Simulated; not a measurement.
Input structure:

```xyz
1
Lattice="-11.5690 0.0000 0.0000 0.0000 -2.2923 0.0000 -4.5951 0.0000 22.4933" Properties=species:S:1:pos:R:3 pbc="T T T"
Cu   -8.1586   -1.1461   11.2467
```

Interpret the file: composition, symmetry and coordination.

The element is copper. The cell holds one atom. The Cu atoms are each bonded to two Cu in a linear arrangement at 2.29 Å. The bonds build Cu chains along [010].

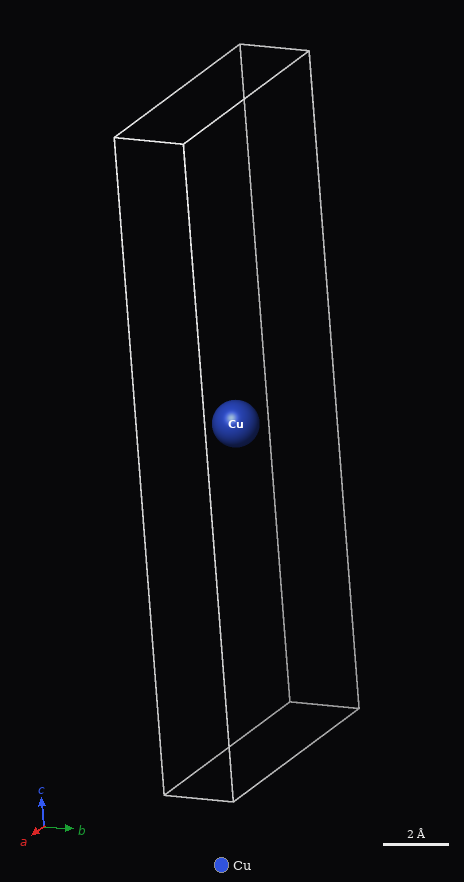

A spheres-only picture of a crystal structure, seen slightly off an axis. The simulation cell is outlined; an atom on or near a face, edge or corner is repeated at each equivalent position.

The model was built from a structure listed in the Materials Project. The crystal was then opened or pressed together across a cut. It was run through an electronic-structure code as a DFT input.

Run time: the PBE+D3(BJ) single point behind this took 37 s (wall time) on 2 threads of AMD EPYC 7R43 (Zen 3), with a peak memory of 1.3 GiB. The host was shared with other jobs. The program was a development build.
